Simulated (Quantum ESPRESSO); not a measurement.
## RuN: 7 runs along one coordinate

System: RuN (2 atoms in the cell).
Method: Kohn-Sham DFT of a periodic cell, PBE, SSSP 1.3 efficiency PBE, no spin polarisation (Quantum ESPRESSO 7.5).

The 7 runs differ only in the geometry, by an even scaling of the cell at fixed fractional positions. The structure derives from a Materials Project entry.

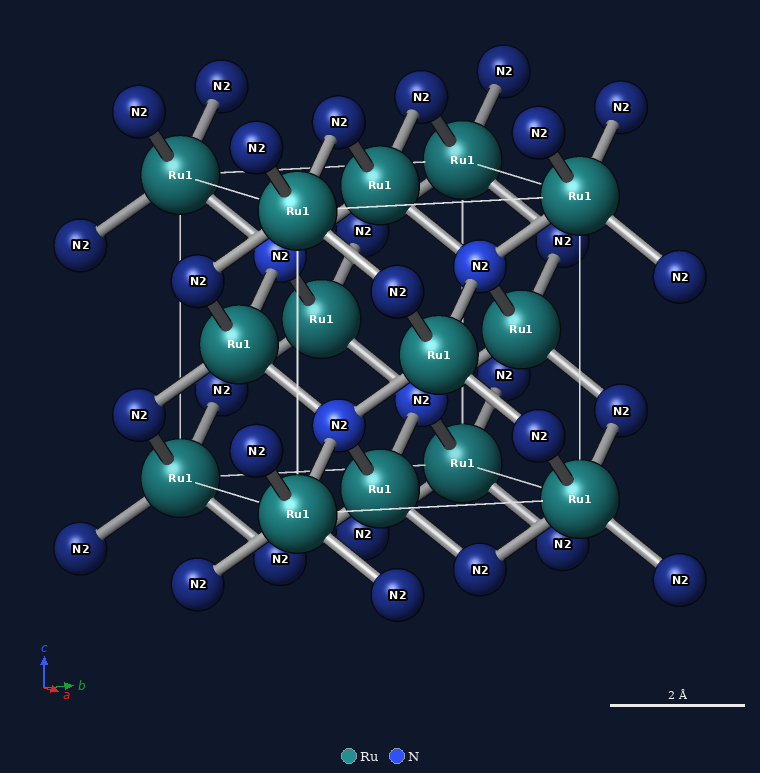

Figure 1. The structure of run 4 (ball-and-stick view of the cell 4 times as large as that of the calculation, set on its symmetry axes, seen slightly off an axis; neighbours outside the cell are drawn fainter; atoms are numbered from 1 in the order of the input).

### Input of run 4
```
&CONTROL
  calculation = 'scf'
  prefix = 'pwscf'
  outdir = './tmp'
  pseudo_dir = './pseudo'
  tprnfor = .true.
  tstress = .true.
  disk_io = 'nowf'
/
&SYSTEM
  ibrav = 0
  nat = 2
  ntyp = 2
  ecutwfc = 60
  ecutrho = 480
  nbnd = 17
  occupations = 'smearing'
  smearing = 'fd'
  degauss = 0.00367493
/
&ELECTRONS
  conv_thr = 4d-10
  electron_maxstep = 120
  mixing_beta = 0.5
/
ATOMIC_SPECIES
Ru   101.0700 Ru_ONCV_PBE-1.0.oncvpsp.upf
N     14.0070 N.pbe-n-radius_5.UPF
CELL_PARAMETERS angstrom
   0.0000000000    2.2821370000    2.2821370000
   2.2821370000    0.0000000000    2.2821370000
   2.2821370000    2.2821370000    0.0000000000
ATOMIC_POSITIONS crystal
Ru     0.0000000000    0.0000000000    0.0000000000
N      0.2500000000    0.2500000000    0.2500000000
K_POINTS automatic
10 10 10 0 0 0
```

Command:
```bash
OMP_NUM_THREADS=1 pw.x -in pw.in > pw.out
```

Run 5 differs from it as follows:
```diff
-   0.0000000000    2.2821370000    2.2821370000
-   2.2821370000    0.0000000000    2.2821370000
-   2.2821370000    2.2821370000    0.0000000000
+   0.0000000000    2.2972509305    2.2972509305
+   2.2972509305    0.0000000000    2.2972509305
+   2.2972509305    2.2972509305    0.0000000000
```

### Results, with one run withheld

```tsv
run	volume per atom (Å³)	free energy per atom, from the lowest run given (meV)	pressure (GPa)
1	11.173	24.29	14.30
2	11.410	7.50	7.73
3	11.648	0.00	1.86
4	11.886	0.72	−3.38
5	12.123	?	?
6	12.361	23.46	−12.22
7	12.599	43.98	−15.94
```

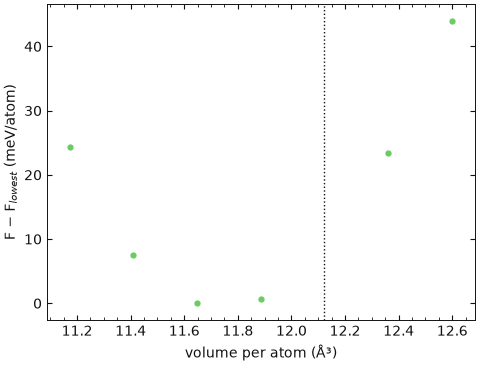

Figure 2. Free energy per atom of the runs given; the dotted line marks run 5.

What should run 5 give?

A cubic polynomial in V^(−2/3) (the Birch–Murnaghan form), fitted to the 6 runs given, misses them by at most 0.02 meV per atom. With x = V^(−2/3) − 0.19263 Å⁻², it reads F = −0.16864 − 1067.7 x + 5.7455e+05 x² + 1.1129e+06 x³ (meV per atom). At run 5 it gives 8.80 meV per atom, and the run itself gives 8.82. The slope of the fit gives a pressure −dF/dV of −7.75 GPa there, and the run prints −8.05 GPa. The two needn't agree exactly: the fit is approximate, and the printed stress carries an error of its own. The fit has its minimum at 11.743 Å³ per atom, where V d²F/dV² gives 262 GPa: the bulk modulus at this level, since symmetry fixes the shape and the positions.

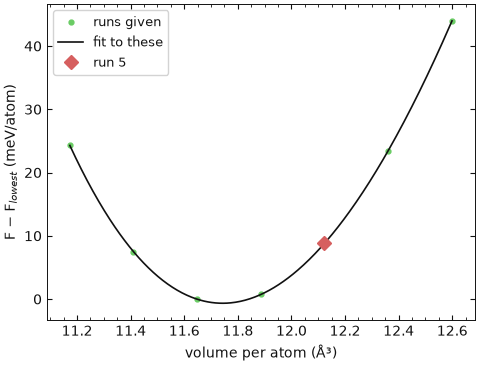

Figure 3. The fit and the withheld run.

### Some lines of the output (run 5)
```
[...]
     number of k points=    47  Fermi-Dirac smearing, width (Ry)=  0.0037
     total energy              =    -208.60632365 Ry
     total energy              =    -208.64323605 Ry
     total energy              =    -208.69642773 Ry
     total energy              =    -208.69704730 Ry
     total energy              =    -208.69709982 Ry
     total energy              =    -208.69710392 Ry
     total energy              =    -208.69710405 Ry
     total energy              =    -208.69710411 Ry
     the Fermi energy is    15.9492 ev
!    total energy              =    -208.69710411 Ry
     The total energy is F=E-TS. E is the sum of the following terms:
     Computing stress (Cartesian axis) and pressure
          total   stress  (Ry/bohr**3)                   (kbar)     P=      -80.52
```

Notes: The cell holds an odd number of electrons but the run has no spin polarisation.

Cost: 7 timed runs behind this (PBE single point; inputs of 2 atoms) took 14 to 16 s of wall time each (median 14 s), on one thread of Arm Neoverse V1. The hosts were shared, so the times are rough.
